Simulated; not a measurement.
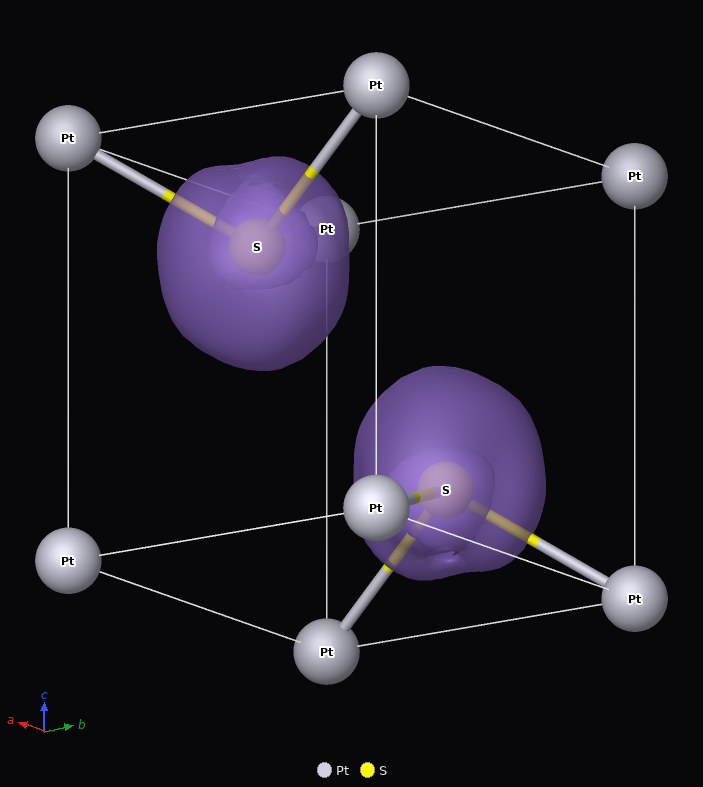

PtS₂. Isosurface of the ELF at 0.7 (purple), seen at an oblique angle. Only the valence region is drawn (cores and ρ < 0.01 e/Å³ removed). Sticks mark near contacts.

Space group P-3m1; not relaxed (largest force 1.3 eV/Å); computed pressure about 12 GPa in this cell.

Level of theory: Kohn-Sham DFT of a periodic cell, PBE, built-in PAW.

Input

```
crystal:
  lattice:
    - [3.5432, 0.0, 0.0]
    - [-1.7716, 3.0685012107, 0.0]
    - [0.0, 0.0, 5.0388]
  atoms:
    - { symbol: Pt, position: [0.0, 0.0, 0.0] }
    - { symbol: S, position: [0.6666666667, 0.3333333333, 0.773] }
    - { symbol: S, position: [0.3333333333, 0.6666666667, 0.227] }
hamiltonian:
  xc: pbe
  pseudopotentials: { kind: paw }
kpoints:
  mp_grid: { grid: [9, 9, 5] }
  band_path:
    path:
      - [[0.0, 0.0, 0.0], [0.5, 0.0, 0.0], [0.3333333333, 0.3333333333, 0.0], [0.0, 0.0, 0.0], [0.0, 0.0, 0.5], [0.5, 0.0, 0.5], [0.3333333333, 0.3333333333, 0.5], [0.0, 0.0, 0.5]]
      - [[0.5, 0.0, 0.5], [0.5, 0.0, 0.0]]
      - [[0.3333333333, 0.3333333333, 0.0], [0.3333333333, 0.3333333333, 0.5]]
    npoints: 14
scf:
  occupations: { method: fermi_dirac, width: 0.05 }
  n_extra_bands: 7
output:
  forces: true
  stress: true
  eigenvalues: true
  fatbands: false
  write_density: true
  write_potential: true
  elf: true
  volumetric_format: npy
```

Run with:

```sh
dft run input.yaml --threads 2 --pin off --max-ram 5632MiB --backend cpu --events-out ev --progress --plain --runs-dir out
```

Below, planes, directions and counts refer to the conventional cell (a = 3.54 Å, b = 3.54 Å, c = 5.04 Å, α = 90.00°, β = 90.00°, γ = 120.00°).

Identify the bonds, lone pairs and shells in this picture.

Answer. The surface consists of two regions wrapped around S (the valence shell of each), counted in one cell of 3 atoms. Regions shared between cells count once.

Values along some short contacts:
Pt–S (2.34 Å): the ELF peaks at about 0.90 in the valence shell of S, 0.8 Å from its nucleus, and is about 0.45 at the midpoint.

Does the calculation make it a metal, or give it a gap?

Answer. It is gapped, with a Kohn–Sham gap of 1.0 eV on the k-point mesh, an upper bound to the gap of this method.

Timing: a run of the PBE band structure behind this (3 atoms in its input) took 1.7 s of wall time on 2 threads of Intel Xeon 6975P-C (Granite Rapids), with a peak memory of 0.39 GiB. The host was shared with other jobs. The program was a development build.
